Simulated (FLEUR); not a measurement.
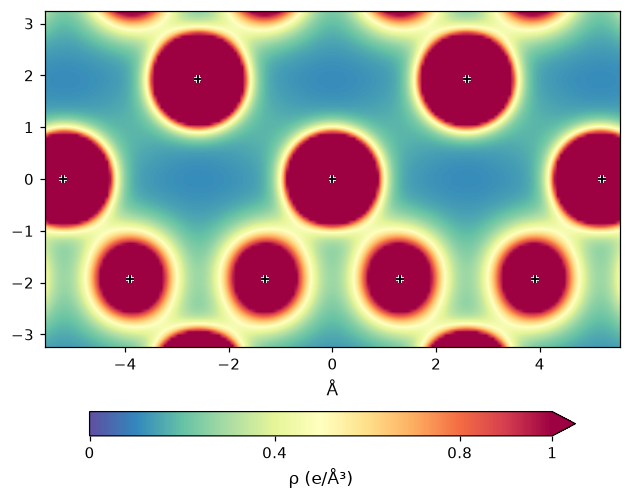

The total electron density on a plane through atoms (crosses mark nuclei in the plane).

The calculation used Kohn-Sham DFT of a periodic cell, LDA, all-electron in FLEUR MaX-R8.1 (later development tree).

Candidates:
A. TaN, a = 4.42 Å, b = 4.42 Å, c = 4.42 Å, α = 90.00°, β = 90.00°, γ = 90.00°. Space group Fm-3m; a cell that goes back to a database of computed crystals (as listed there, or changed since), not necessarily the ambient phase.
B. HfC, a = 3.34 Å, b = 3.34 Å, c = 5.20 Å, α = 90.00°, β = 90.00°, γ = 120.00°. Space group P6₃/mmc; a cell that goes back to a database of computed crystals (as listed there, or changed since), not necessarily the ambient phase.

Question: Which system is this?

Answer: Candidate B: HfC on the (110) plane of the conventional cell, which holds Hf and C. Hf–C (2.33 Å): ρ is about 0.47 e/Å³ halfway.

Cost: of two timed runs behind this (LDA band structure; inputs of 2 to 4 atoms), the shorter needed 39 s of wall time and the longer 1.8 min, on one thread of Arm Neoverse V1 or Arm Neoverse V2. The hosts were shared, so the times are rough.
